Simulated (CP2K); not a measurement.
# Energy of InTe along an even scaling of the cell

System: InTe (Fm-3m, 2 atoms in the cell).
Method: Kohn-Sham DFT of a periodic cell, LDA, GTH-PADE with UZH-TZVP basis, no spin polarisation (CP2K 2026.2).

The 6 runs differ only in the geometry, by an even scaling of the cell at fixed fractional positions. The structure derives from an entry of the Crystallography Open Database.

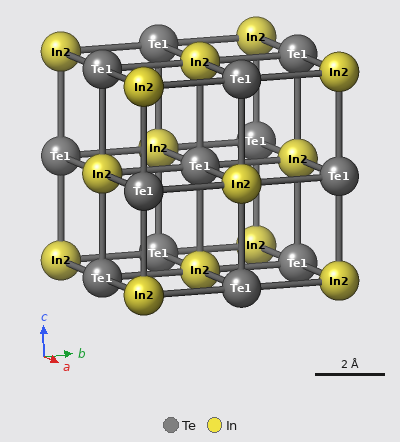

Figure 1. The structure of run 4 (ball-and-stick view of the cell 4 times as large as that of the calculation, set on its symmetry axes, seen slightly off an axis; atoms are numbered from 1 in the order of the input).

### Input of run 4
```
&GLOBAL
  PROJECT inte_eos
  RUN_TYPE ENERGY_FORCE
  PRINT_LEVEL LOW
&END GLOBAL
&FORCE_EVAL
  METHOD QS
  STRESS_TENSOR ANALYTICAL
  &DFT
    BASIS_SET_FILE_NAME BASIS_MOLOPT_UZH
    POTENTIAL_FILE_NAME GTH_POTENTIALS
    WFN_RESTART_FILE_NAME previous-RESTART.kp
    &MGRID
      CUTOFF 450
      REL_CUTOFF 60
      NGRIDS 5
    &END MGRID
    &QS
      METHOD GPW
      EPS_DEFAULT 1.0E-9
    &END QS
    &KPOINTS
      SCHEME MONKHORST-PACK 8 8 8
      GAMMA_CENTERED T
      SYMMETRY T
      SYMMETRY_BACKEND SPGLIB
    &END KPOINTS
    &SCF
      SCF_GUESS RESTART
      EPS_SCF 1.0E-6
      MAX_SCF 100
      ADDED_MOS 10
      CHOLESKY OFF
      EPS_EIGVAL 1.0E-7
      &DIAGONALIZATION ON
        ALGORITHM STANDARD
      &END DIAGONALIZATION
      &MIXING ON
        METHOD BROYDEN_MIXING
        ALPHA 0.4
        BETA 1.5
        NBUFFER 8
      &END MIXING
      &SMEAR ON
        METHOD FERMI_DIRAC
        ELECTRONIC_TEMPERATURE [K] 580.226
      &END SMEAR
    &END SCF
    &XC
      &XC_FUNCTIONAL
        &LDA_X
        &END LDA_X
        &LDA_C_PW
        &END LDA_C_PW
      &END XC_FUNCTIONAL
    &END XC
    &PRINT
      &KPOINTS ON
      &END KPOINTS
      &MULLIKEN ON
      &END MULLIKEN
      &MO ON
        ENERGIES T
        OCCUPATION_NUMBERS T
        &EACH
          QS_SCF 0
        &END EACH
        ADD_LAST NUMERIC
      &END MO
    &END PRINT
  &END DFT
  &SUBSYS
    &CELL
      A 4.3846248232 0.0000000000 0.0000000000
      B 2.1923124116 3.7971964830 0.0000000000
      C 2.1923124116 1.2657321610 3.5800311768
      PERIODIC XYZ
    &END CELL
    &COORD
      Te  4.3846248232 2.5314643220 1.7900155884
      In  0.0000000000 0.0000000000 0.0000000000
    &END COORD
    &KIND Te
      BASIS_SET TZVP-MOLOPT-PBE-GTH-q6
      POTENTIAL GTH-PADE-q6
    &END KIND
    &KIND In
      BASIS_SET TZVP-MOLOPT-PBE-GTH-q13
      POTENTIAL GTH-PADE-q13
    &END KIND
    &PRINT
      &ATOMIC_COORDINATES ON
      &END ATOMIC_COORDINATES
      &CELL ON
      &END CELL
    &END PRINT
  &END SUBSYS
  &PRINT
    &FORCES ON
    &END FORCES
    &STRESS_TENSOR ON
    &END STRESS_TENSOR
  &END PRINT
&END FORCE_EVAL
```

Command:
```bash
OMP_NUM_THREADS=2 cp2k.psmp -i inte_eos.inp -o inte_eos.out
```

Lattice vectors (Å) and fractional positions of run 4:
```
   4.384625    0.000000    0.000000
   2.192312    3.797196    0.000000
   2.192312    1.265732    3.580031
Te  0.500000  0.500000  0.500000
In  0.000000  0.000000  0.000000
```

Run 2 differs from it as follows:
```diff
-      A 4.3846248232 0.0000000000 0.0000000000
-      B 2.1923124116 3.7971964830 0.0000000000
-      C 2.1923124116 1.2657321610 3.5800311768
+      A 4.2969086939 0.0000000000 0.0000000000
+      B 2.1484543470 3.7212320866 0.0000000000
+      C 2.1484543470 1.2404106955 3.5084112571
-      Te  4.3846248232 2.5314643220 1.7900155884
+      Te  4.2969086939 2.4808213911 1.7542056286
```

### Results, with one run withheld

```csv
run,volume per atom (Å³),"free energy per atom, from the lowest run given (meV)",pressure (GPa)
1,27.465,8.27,2.39
2,28.049,?,?
3,28.634,0.00,−0.02
4,29.802,7.27,−1.90
5,30.387,15.65,−2.68
6,30.971,26.73,−3.38
```

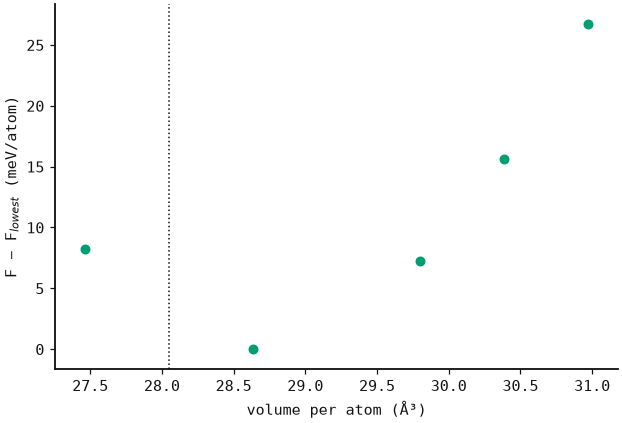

Figure 2. Free energy per atom of the runs given; the dotted line marks run 2.

What should run 2 give?

A cubic polynomial in V^(−2/3) (the Birch–Murnaghan form), fitted to the 5 runs given, misses them by at most 0.01 meV per atom. With x = V^(−2/3) − 0.10496 Å⁻², it reads F = 3.302 − 3447.3 x + 8.9263e+05 x² + 3.9456e+06 x³ (meV per atom). At run 2 it gives 1.95 meV per atom, and the run itself gives 1.94. The slope of the fit gives a pressure −dF/dV of 1.11 GPa there, and the run prints 1.11 GPa. The fit has its minimum at 28.624 Å³ per atom, where V d²F/dV² gives 52 GPa: the bulk modulus at this level, since symmetry fixes the shape and the positions.

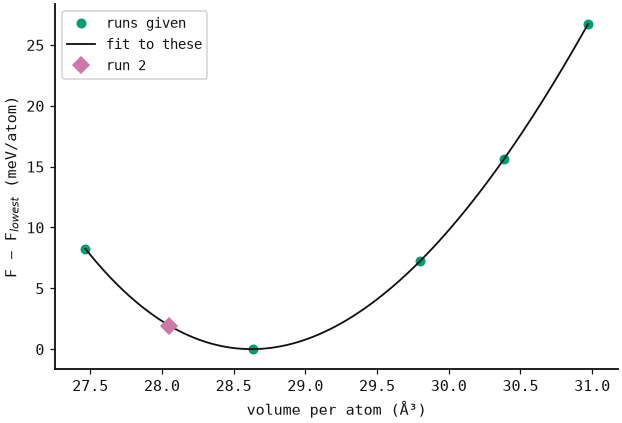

Figure 3. The fit and the withheld run.

### Some lines of the output (run 2)
```
[...]
 CELL| Volume [angstrom^3]:                                            56.098775
 CELL_REF| Volume [angstrom^3]:                                        56.098775
                        Smear method:                                FERMI_DIRAC
  Step     Update method      Time    Convergence         Total energy    Change
  Fermi energy:                                                 0.22815289769490
  Total energy:                                               -64.64114921765410
  Total energy (extrapolated to T->0):                        -64.64096096030214
 MO| E(Fermi):            0.228153 a.u.          6.208356 eV
 MO| Band gap:            0.223304 a.u.          6.076421 eV
 MO| Band gap:            0.208305 a.u.          5.668275 eV
```

Cost: 6 timed runs behind this (LDA single point; inputs of 2 atoms) needed 26 to 32 s of wall time each (median 28 s), on 2 threads of Arm Neoverse V2. The hosts were shared with other jobs.
